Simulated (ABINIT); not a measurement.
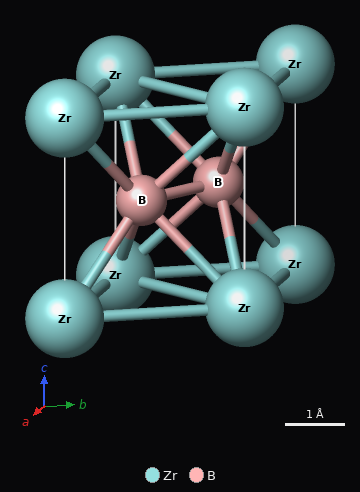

Fig. 1: The starting structure (ball-and-stick view of the cell of the calculation, seen slightly off an axis). An atom can appear more than once, as a periodic image.

# Run report: ZrB₂, geometry relaxation (part 1 of 3)

ZrB₂ (P6/mmm, 3 atoms in the cell), computed with Kohn-Sham DFT of a periodic cell, PBE, JTH PAW PBE v2.0, no spin polarisation (ABINIT 10.8.3).

The structure derives from an entry of the Crystallography Open Database.

Input file:
```
# Pseudopotentials
pp_dirpath "./"
pseudos "Zr.GGA_PBE-JTH.xml, B.GGA_PBE-JTH.xml"

# Structure
acell 5.9904318151 5.9904318151 6.6764023983
rprim
     1.0000000000     0.0000000000     0.0000000000
    -0.5000000000     0.8660254038     0.0000000000
     0.0000000000     0.0000000000     1.0000000000
ntypat 2
znucl 40 5
natom 3
typat 1 2 2
chkprim 0
chksymtnons 0
tolsym 1.0e-6
xred
            0.0            0.0            0.0
            2/3            1/3            1/2
            1/3            2/3            1/2

# Plane-wave basis
ecut 462.593566 eV
pawecutdg 34.0
pawxcdev 0
pawovlp -1
ecutsm 0.5

# k points
kptopt 1
ngkpt 8 8 6
nshiftk 1
shiftk 0.0 0.0 0.0

# Exchange and correlation
ixc 11

# Bands and occupations
nband 13
occopt 3
tsmear 0.05 eV

# SCF cycle
nstep 80
tolvrs 1.0e-10

# Output
iomode 3
prteig 0
prtebands 0
prtwf 0
prtden 0

# Relaxation
ionmov 2
optcell 2
ntime 50
tolmxf 2.0e-5
dilatmx 1.08
```

Machine: 1 thread of Arm Neoverse V2, 24 GiB of memory available, shared host.

Launched with:
```bash
abinit run.abi > log 2>&1
```

The program's output:
```
.Version 10.8.3 of ABINIT
 Symmetries : space group P6/m m m (#191); Bravais hP (primitive hexag.)
================================================================================
 Values of the parameters that define the memory need of the present run
     intxc =       0    ionmov =       2      iscf =      17    lmnmax =      18
     lnmax =       6     mgfft =      30  mpssoang =       3    mqgrid =    3001
     natom =       3  nloc_mem =       2    nspden =       1   nspinor =       1
    nsppol =       1      nsym =      24    n1xccc =       1    ntypat =       2
    occopt =       3   xclevel =       2
       mpw =         892          nfft =       21870          nkpt =          40
 PAW method is used; the additional fine FFT grid is defined by:
   mgfftf=        40    nfftf =     51840
================================================================================
================================================================================

--------------------------------------------------------------------------------
------------- Echo of variables that govern the present computation ------------
--------------------------------------------------------------------------------
 -outvars: echo values of preprocessed input variables --------
            acell      5.9904318151E+00  5.9904318151E+00  6.6764023983E+00 Bohr
              amu      9.12240000E+01  1.08110000E+01
          chkprim           0
      chksymtnons           0
          dilatmx      1.08000000E+00
             ecut      1.70000000E+01 Hartree
           ecutsm      5.00000000E-01 Hartree
           ionmov           2
              ixc          11
         kptrlatt        8    0    0      0    8    0      0    0    6
          kptrlen      4.00584144E+01
            natom           3
            nband          13
            ngfft          27      27      30
          ngfftdg          36      36      40
             nkpt          40
            nstep          80
             nsym          24
            ntime          50
           ntypat           2
           occopt           3
          optcell           2
        pawecutdg      3.40000000E+01 Hartree
          pawovlp     -1.0000000000E+00
         pawxcdev           0
           prtden           0
        prtebands           0
           prteig           0
            prtwf           0
            rprim      1.0000000000E+00  0.0000000000E+00  0.0000000000E+00
                      -5.0000000000E-01  8.6602540380E-01  0.0000000000E+00
                       0.0000000000E+00  0.0000000000E+00  1.0000000000E+00
          spgroup         191
           tolmxf      2.00000000E-05
           tolsym      1.00000000E-06
           tolvrs      1.00000000E-10
           tsmear      1.83746611E-03 Hartree
            typat      1  2  2
           useylm           1
           xangst      0.0000000000E+00  0.0000000000E+00  0.0000000000E+00
                       1.5849999989E+00  9.1510017607E-01  1.7664999988E+00
                      -3.9354360011E-17  1.8302003521E+00  1.7664999988E+00
            xcart      0.0000000000E+00  0.0000000000E+00  0.0000000000E+00
                       2.9952159076E+00  1.7292887105E+00  3.3382011991E+00
                      -7.4368962281E-17  3.4585774211E+00  3.3382011991E+00
             xred      0.0000000000E+00  0.0000000000E+00  0.0000000000E+00
                       6.6666666667E-01  3.3333333333E-01  5.0000000000E-01
                       3.3333333333E-01  6.6666666667E-01  5.0000000000E-01
            znucl       40.00000    5.00000

================================================================================

 chkinp: Checking input parameters for consistency.

================================================================================
== DATASET  1 ==================================================================

--- !DatasetInfo
iteration_state: {dtset: 1, }
dimensions: {natom: 3, nkpt: 40, mband: 13, nsppol: 1, nspinor: 1, nspden: 1, mpw: 892, }
cutoff_energies: {ecut:  17.0, pawecutdg:  34.0, }
electrons: {nelect:   1.80000000E+01, charge:   0.00000000E+00, occopt:   3.00000000E+00, tsmear:   1.83746611E-03, }
meta: {optdriver: 0, ionmov: 2, optcell: 2, iscf: 17, paral_kgb: 0, }
...

 Exchange-correlation functional for the present dataset will be:
  GGA: Perdew-Burke-Ernzerhof functional - ixc=11
  J.P.Perdew, K.Burke, M.Ernzerhof, PRL 77, 3865 (1996)

 Real(R)+Recip(G) space primitive vectors, cartesian coordinates (Bohr,Bohr^-1):
 R(1)=  5.9904318  0.0000000  0.0000000  G(1)=  0.1669329  0.0963787  0.0000000
 R(2)= -2.9952159  5.1878661  0.0000000  G(2)=  0.0000000  0.1927575  0.0000000
 R(3)=  0.0000000  0.0000000  6.6764024  G(3)=  0.0000000  0.0000000  0.1497813
 Unit cell volume ucvol=  2.0748628E+02 bohr^3
 Angles (23,13,12)=  9.00000000E+01  9.00000000E+01  1.20000000E+02 degrees

 Coarse grid specifications (used for wave-functions):

 getcut: wavevector=  0.0000  0.0000  0.0000  ngfft=  27  27  30
         ecut(hartree)=     19.829   => boxcut(ratio)=   2.16735

 Fine grid specifications (used for densities):

 getcut: wavevector=  0.0000  0.0000  0.0000  ngfft=  36  36  40
         ecut(hartree)=     39.658   => boxcut(ratio)=   2.11344

--- Pseudopotential description ------------------------------------------------
- pspini: atom type   1  psp file is ./Zr.GGA_PBE-JTH.xml
 Pseudopotential format is: paw10
 basis_size (lnmax)=  6 (lmn_size= 18), orbitals=   0   0   1   1   2   2
 Spheres core radius: rc_sph= 2.22030268
 Shapefunction is BESSEL type: shapef(r,l)=aa(1,l)*jl(q(1,l)*r)+aa(2,l)*jl(q(2,l)*r)
 Radius for shape functions =  2.22030268
 Compensation charge density is not taken into account in XC energy/potential

- pspini: atom type   2  psp file is ./B.GGA_PBE-JTH.xml
 Pseudopotential format is: paw10
 basis_size (lnmax)=  4 (lmn_size=  8), orbitals=   0   0   1   1
 Spheres core radius: rc_sph= 1.70616958
 Shapefunction is SIN type: shapef(r)=[sin(pi*r/rshp)/(pi*r/rshp)]**2
 Radius for shape functions =  1.40269776
 Compensation charge density is not taken into account in XC energy/potential

   4.31815220E+02                                ecore*ucvol(ha*bohr**3)
--------------------------------------------------------------------------------

================================================================================

=== [ionmov= 2] Broyden-Fletcher-Goldfarb-Shanno method (forces)
================================================================================

--- Iteration: ( 1/50) Internal Cycle: (1/1)
--------------------------------------------------------------------------------

---SELF-CONSISTENT-FIELD CONVERGENCE--------------------------------------------

--- !BeginCycle
iteration_state: {dtset: 1, itime: 1, icycle: 1, }
solver: {iscf: 17, nstep: 80, nline: 4, wfoptalg: 10, }
tolerances: {tolvrs: 1.00E-10, }
...

     iter   Etot(hartree)      deltaE(h)  residm     nres2
 ETOT  1  -53.317682217241    -5.332E+01 2.458E-01 1.353E+01
 ETOT  2  -53.345443442175    -2.776E-02 3.612E-02 9.091E-01
 ETOT  3  -53.345790577991    -3.471E-04 3.181E-03 1.822E-01
 ETOT  4  -53.345840348034    -4.977E-05 8.690E-04 7.001E-04
 ETOT  5  -53.345842910681    -2.563E-06 4.291E-04 9.908E-05
 ETOT  6  -53.345843018116    -1.074E-07 4.533E-04 3.220E-06
 ETOT  7  -53.345843000852     1.726E-08 3.499E-04 2.497E-07
 ETOT  8  -53.345843001447    -5.956E-10 3.071E-04 3.523E-08
 ETOT  9  -53.345843001349     9.876E-11 2.085E-04 1.558E-09
 ETOT 10  -53.345843001346     2.565E-12 1.588E-04 6.638E-12

 At SCF step   10       nres2   =  6.64E-12 < tolvrs=  1.00E-10 =>converged.

 Cartesian components of stress tensor (hartree/bohr^3)
  sigma(1 1)= -2.12098112E-05  sigma(3 2)=  0.00000000E+00
  sigma(2 2)= -2.12098116E-05  sigma(3 1)=  0.00000000E+00
  sigma(3 3)= -3.85629609E-05  sigma(2 1)=  0.00000000E+00

--- !ResultsGS
iteration_state: {dtset: 1, itime: 1, icycle: 1, }
comment   : Summary of ground state results
lattice_vectors:
- [  5.9904318,   0.0000000,   0.0000000, ]
- [ -2.9952159,   5.1878661,   0.0000000, ]
- [  0.0000000,   0.0000000,   6.6764024, ]
lattice_lengths: [   5.99043,    5.99043,    6.67640, ]
lattice_angles: [ 90.000,  90.000, 120.000, ] # degrees, (23, 13, 12)
lattice_volume:   2.0748628E+02
convergence: {deltae:  2.565E-12, res2:  6.638E-12, residm:  1.588E-04, diffor: null, }
etotal    :  -5.33458430E+01
entropy   :   0.00000000E+00
fermie    :   4.65448032E-01
cartesian_stress_tensor: # hartree/bohr^3
- [ -2.12098112E-05,   0.00000000E+00,   0.00000000E+00, ]
- [  0.00000000E+00,  -2.12098116E-05,   0.00000000E+00, ]
- [  0.00000000E+00,   0.00000000E+00,  -3.85629609E-05, ]
pressure_GPa:   7.9420E-01
xred      :
- [  0.0000E+00,   0.0000E+00,   0.0000E+00, Zr]
- [  6.6667E-01,   3.3333E-01,   5.0000E-01,  B]
- [  3.3333E-01,   6.6667E-01,   5.0000E-01,  B]
cartesian_forces: # hartree/bohr
- [ -0.00000000E+00,  -0.00000000E+00,  -0.00000000E+00, ]
- [  1.12372752E-29,   1.94635315E-29,  -0.00000000E+00, ]
- [ -1.12372752E-29,  -1.94635315E-29,  -0.00000000E+00, ]
force_length_stats: {min:   0.00000000E+00, max:   2.24745503E-29, mean:   1.49830335E-29, }
...

 Integrated electronic density in atomic spheres:
 ------------------------------------------------
 Atom  Sphere_radius  Integrated_density
    1        2.22030          9.12602747
    2        1.70617          1.81811067
    3        1.70617          1.81811067

---OUTPUT-----------------------------------------------------------------------

 Cartesian coordinates (xcart) [bohr]
  0.00000000000000E+00  0.00000000000000E+00  0.00000000000000E+00
  2.99521590755000E+00  1.72928871053611E+00  3.33820119915000E+00
 -7.43689622810055E-17  3.45857742107223E+00  3.33820119915000E+00
 Reduced coordinates (xred)
  0.00000000000000E+00  0.00000000000000E+00  0.00000000000000E+00
  6.66666666666667E-01  3.33333333333333E-01  5.00000000000000E-01
  3.33333333333333E-01  6.66666666666667E-01  5.00000000000000E-01
 Cartesian forces (fcart) [Ha/bohr]; max,rms= 1.94635E-29 1.05946E-29 (free atoms)
 -0.00000000000000E+00 -0.00000000000000E+00 -0.00000000000000E+00
  1.12372751508792E-29  1.94635314996043E-29 -0.00000000000000E+00
 -1.12372751508792E-29 -1.94635314996043E-29 -0.00000000000000E+00
 Gradient of E wrt nuclear positions in reduced coordinates (gred)
  0.00000000000000E+00 -0.00000000000000E+00  0.00000000000000E+00
 -6.73161305788597E-29 -6.73161305788597E-29 -0.00000000000000E+00
  6.73161305788597E-29  6.73161305788597E-29  0.00000000000000E+00
 Scale of Primitive Cell (acell) [bohr]
  5.99043181510000E+00  5.99043181510000E+00  6.67640239830000E+00
 Real space primitive translations (rprimd) [bohr]
  5.99043181510000E+00  0.00000000000000E+00  0.00000000000000E+00
 -2.99521590755000E+00  5.18786613160834E+00  0.00000000000000E+00
  0.00000000000000E+00  0.00000000000000E+00  6.67640239830000E+00
 Unitary Cell Volume (ucvol) [Bohr^3]=  2.07486284949469E+02
 Angles (23,13,12)= [degrees]
  9.00000000000000E+01  9.00000000000000E+01  1.19999999999554E+02
 Lengths [Bohr]
  5.99043181510000E+00  5.99043181518073E+00  6.67640239830000E+00
 Stress tensor in cartesian coordinates (strten) [Ha/bohr^3]
 -2.12098112383676E-05  0.00000000000000E+00  0.00000000000000E+00
  0.00000000000000E+00 -2.12098115980747E-05  0.00000000000000E+00
  0.00000000000000E+00  0.00000000000000E+00 -3.85629608882273E-05
 Total energy (etotal) [Ha]= -5.33458430013461E+01

--- Iteration: ( 2/50) Internal Cycle: (1/1)
--------------------------------------------------------------------------------

---SELF-CONSISTENT-FIELD CONVERGENCE--------------------------------------------

--- !BeginCycle
iteration_state: {dtset: 1, itime: 2, icycle: 1, }
solver: {iscf: 17, nstep: 80, nline: 4, wfoptalg: 10, }
tolerances: {tolvrs: 1.00E-10, }
...

     iter   Etot(hartree)      deltaE(h)  residm     nres2
 ETOT  1  -53.345873285571    -5.335E+01 7.453E-05 6.949E-03
 ETOT  2  -53.345852860476     2.043E-05 3.775E-05 3.617E-04
 ETOT  3  -53.345852822277     3.820E-08 1.844E-05 3.313E-05
 ETOT  4  -53.345852865129    -4.285E-08 1.716E-05 5.936E-07
 ETOT  5  -53.345852865300    -1.711E-10 8.548E-06 2.527E-08
 ETOT  6  -53.345852865356    -5.586E-11 7.859E-06 2.061E-09
 ETOT  7  -53.345852865353     3.766E-12 3.952E-06 1.828E-10
 ETOT  8  -53.345852865352     9.237E-14 3.596E-06 2.681E-12

 At SCF step    8       nres2   =  2.68E-12 < tolvrs=  1.00E-10 =>converged.

 Cartesian components of stress tensor (hartree/bohr^3)
  sigma(1 1)= -2.95808839E-06  sigma(3 2)=  0.00000000E+00
  sigma(2 2)= -2.95808875E-06  sigma(3 1)=  0.00000000E+00
  sigma(3 3)= -1.61744219E-05  sigma(2 1)=  0.00000000E+00
```

Cost: the PBE cell relaxation behind this (3 atoms in its input) took 63 s on one thread of Arm Neoverse V2. The machine was shared with other jobs.
